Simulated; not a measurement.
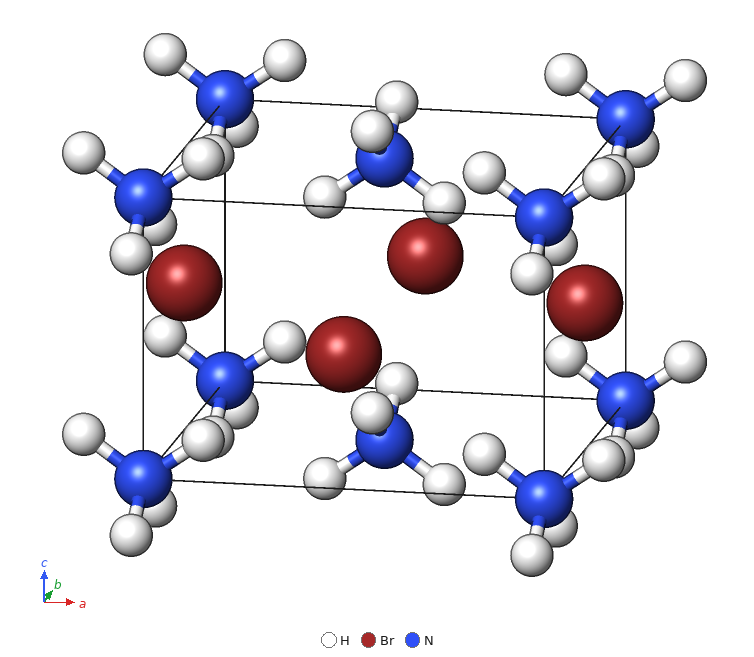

Crystal structure, ball-and-stick style, seen slightly off an axis. Lines trace the edges of the conventional unit cell. Finite groups of bonded atoms are drawn whole.

H4BrN, space group P4/nmm (No. 129), a = 5.663 Å, b = 5.663 Å, c = 4.021 Å, α = 90.00°, β = 90.00°, γ = 90.00°. The starting point was a structure listed in the Materials Project. Earlier steps of the study may have refined or changed the cell and positions. A calculation with the program used it as input.

This one geometry was computed with an electronic-structure code (DFT, plane waves, PAW) at five levels of theory: PBE, PBE0, r2SCAN, PBE with spin-orbit coupling and HSE06.

Question: Which level gives the highest pressure at this volume, and what does that say about its equilibrium volume?

Answer: Highest: PBE (2.6 GPa) and PBE with spin-orbit coupling (2.6 GPa), which points to the largest equilibrium volume. Lowest, with the smallest volume: PBE0 (0.8 GPa), r2SCAN (0.5 GPa) and HSE06 (0.9 GPa). Levels within 0.5 GPa of each other can't be told apart.

Question: How does the band gap change with the level of theory?

Answer: PBE with spin-orbit coupling: a gap of 4.27 eV, direct; PBE: a gap of 4.37 eV, direct; r2SCAN: a gap of 4.95 eV, direct; HSE06: a gap of 5.60 eV, direct; PBE0: a gap of 6.30 eV, direct.

Question: Collect the results in a table.

Answer:
| level | cutoff (eV) | k-mesh of the run's cell | gap (eV) | pressure (GPa) |
| --- | --- | --- | --- | --- |
| PBE | 420 | 4×4×6 | 4.37 | 2.6 |
| PBE0 | 420 | 4×4×4 | 6.30 | 0.8 |
| r2SCAN | 500 | 4×4×6 | 4.95 | 0.5 |
| PBE with spin-orbit coupling | 420 | 4×4×6 | 4.27 | 2.6 |
| HSE06 | 420 | 4×4×4 | 5.60 | 0.9 |

Gaps are taken on the k-mesh, the band path or extra points of each run.

Run times: 5 timed runs behind this (inputs of 12 atoms) took 16 to 82 s of wall time each (median 31 s), on one NVIDIA H100 GPU, with 2 threads of AMD EPYC 7R13 (Zen 3). For example: r2SCAN single point, 16 s; PBE band structure, 17 s; PBE0 single point, 42 s; HSE06 single point, 82 s. This isn't a like-for-like benchmark. The hosts were shared with other jobs. The program was a development build.
